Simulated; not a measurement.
Read the following structure.

```
Ni Ge
1.0
     5.41410    0.00000    0.00000
     0.00000    3.47617    0.00000
     0.00000    0.00000    5.83554
Ni Ge
4 4
Direct
  0.99428 0.25000 0.18984
  0.00572 0.75000 0.81016
  0.50572 0.75000 0.68984
  0.49428 0.25000 0.31016
  0.81023 0.25000 0.58727
  0.18977 0.75000 0.41273
  0.68977 0.75000 0.08727
  0.31023 0.25000 0.91273
```

**Characterise the structure given above.**

The structure is one of NiGe. It belongs to space group Pnma (No. 62) and has a primitive orthorhombic lattice. With Z = 4, the cell contains 4 Ni, 4 Ge. Each Ni has six Ge at 2.35 to 2.52 Å. Ge is coordinated by six Ni at 2.35 to 2.52 Å. The bonds build a three-dimensional framework.

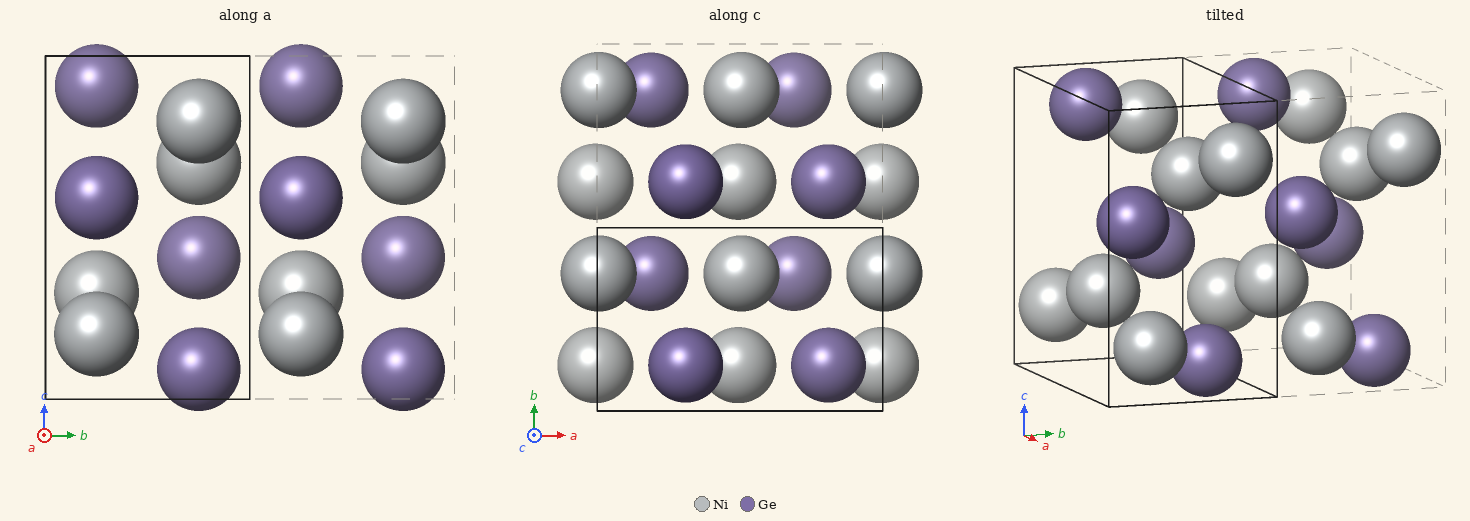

The crystal in a spheres-only representation, seen along the a axis, along the c axis and slightly off an axis. Shown are 1×2×1 repeats of the conventional unit cell, one of them outlined in solid lines.

The model was built from a structure as deposited in the Crystallography Open Database. The final geometry of a relaxation with the program, DFT PBE, scalar-relativistic, plane waves, PAW is shown.

Timing: the PBE cell relaxation behind this (8 atoms in its input) needed 5.6 min of wall time on 2 threads of Arm Neoverse V2, with a peak memory of 1.3 GiB. The command was `dft run input.yaml --threads 2 --pin off --max-ram 5120MiB --backend cpu --events-out ev --progress --plain --runs-dir out`. The host was shared with other jobs. The program was a development build.
